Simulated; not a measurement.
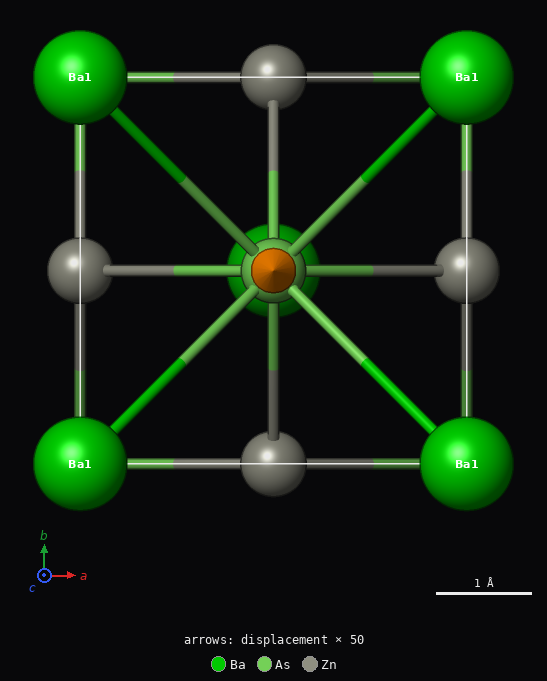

A relaxation of a crystal of BaZn$_{2}$As$_{2}$ (set up in I4/mmm). The starting structure is drawn; orange arrows show the displacements (the part carried along by the change of the cell is left out), magnified 50 times.

The picture is a ball-and-stick view of the conventional cell (2 times the calculation's cell), seen along the c axis. Lengths and directions refer to the drawn axes.

The run lets cell and atoms move.

Level of theory: Kohn-Sham DFT of a periodic cell, PBE, built-in PAW.

Input file:
```yaml
crystal:
  lattice:
    - [-2.0537858606, 2.0537858606, 6.8109733398]
    - [2.0537858606, -2.0537858606, 6.8109733398]
    - [2.0537858606, 2.0537858606, -6.8109733398]
  atoms:
    - { symbol: Ba, position: [0.0, 0.0, 0.0] }
    - { symbol: As, position: [0.36138912, 0.36138912, 0.0] }
    - { symbol: As, position: [0.63861088, 0.63861088, 0.0] }
    - { symbol: Zn, position: [0.25, 0.75, 0.5] }
    - { symbol: Zn, position: [0.75, 0.25, 0.5] }
hamiltonian:
  xc: pbe
  pseudopotentials: { kind: paw }
kpoints:
  mp_grid: { grid: [9, 9, 9] }
scf:
  occupations: { method: fermi_dirac, width: 0.05 }
output:
  forces: true
  stress: true
  eigenvalues: true
relax:
  f_tol: 0.01
  max_steps: 40
  cell: { stress_tol: 0.05 }
```

Launched with:
```bash
dft run input.yaml --threads 2 --pin off --max-ram 5632MiB --backend cpu --events-out ev --progress --plain --runs-dir out
```

### Which element moves most?

Arsenic: up to 0.036 Å, against 0.000 Å for zinc.

### Describe the change and its energy.

The largest moves relative to the cell, 0.036 Å, are those of As atoms. Zn and Ba stay in place. Cell: a = b 4.108 → 4.152 Å (+1.1 %), c 13.622 → 13.610 Å (−0.1 %). Volume +2.1 %. Among the contacts that change: As–Zn 2.553 → 2.592 Å, As–Ba 3.464 → 3.470 Å. The space group stays I4/mmm (No. 139). Over 3 accepted moves (4 points after the start) the energy falls by 5.4 meV per atom. Largest force component: 0.39 eV/Å at the start, 0.0012 eV/Å at the end. Pressure: 1.70 GPa at the start and 0.00 GPa at the end. The SCF was repeated once at an unchanged geometry on a basis and grid sized afresh for the cell, which shifted the energy by 0.1 meV per atom at most.

Cost: the PBE cell relaxation behind this (5 atoms in its input) took 67 s (wall time) on 2 threads of Arm Neoverse V1, with a peak memory of 0.59 GiB. The host was shared, so the time is rough. The program was a development build.
